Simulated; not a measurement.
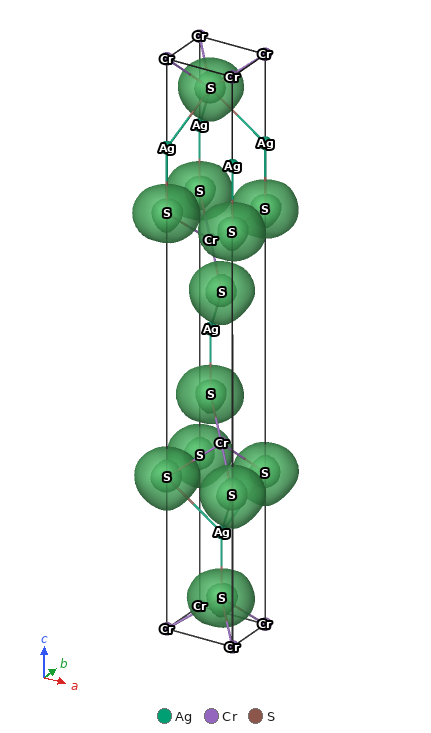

Figure 1: CrAgS2. Isosurface of the electron localisation function at 0.7 (green), seen slightly off an axis. Core shells and regions of very low density are left out. Sticks mark near contacts.

Space group R3m; not relaxed (largest force 0.6 eV/Å); spin-polarised.

Level of theory: Kohn-Sham DFT of a periodic cell, PBE, built-in PAW.

In a PAW calculation such maps are meaningful between the atoms, not at the nuclei.

Where are the electrons localised?

Answer. The surface consists of six regions wrapped around S (the valence shell of each), counted in one cell of 12 atoms. Regions shared between cells count once.

Values along some short contacts:
Ag–S (2.36 Å): the ELF peaks at about 0.85 in the valence shell of S, 0.8 Å from its nucleus, and is about 0.30 at the midpoint. Cr–S (2.39 Å): the ELF peaks at about 0.90 in the valence shell of S, 0.8 Å from its nucleus, and is about 0.55 at the midpoint.

How are the moments arranged in this solution?

Answer. Parallel moments, as they must be, since the calculation's own cell holds one magnetic site; site moments Cr: +2.7 μB (×3) in one cell of 12 atoms, with smaller moments on S (up to −0.06 μB).

The PBE single point behind this (4 atoms in its input) took 5 s (wall time) on 2 threads of Arm Neoverse V2, with a peak memory of 0.36 GiB. The command was `dft run input.yaml --threads 2 --pin off --max-ram 5120MiB --backend cpu --events-out ev --progress --plain --runs-dir out`. The host was shared with other jobs. The program was a development build.
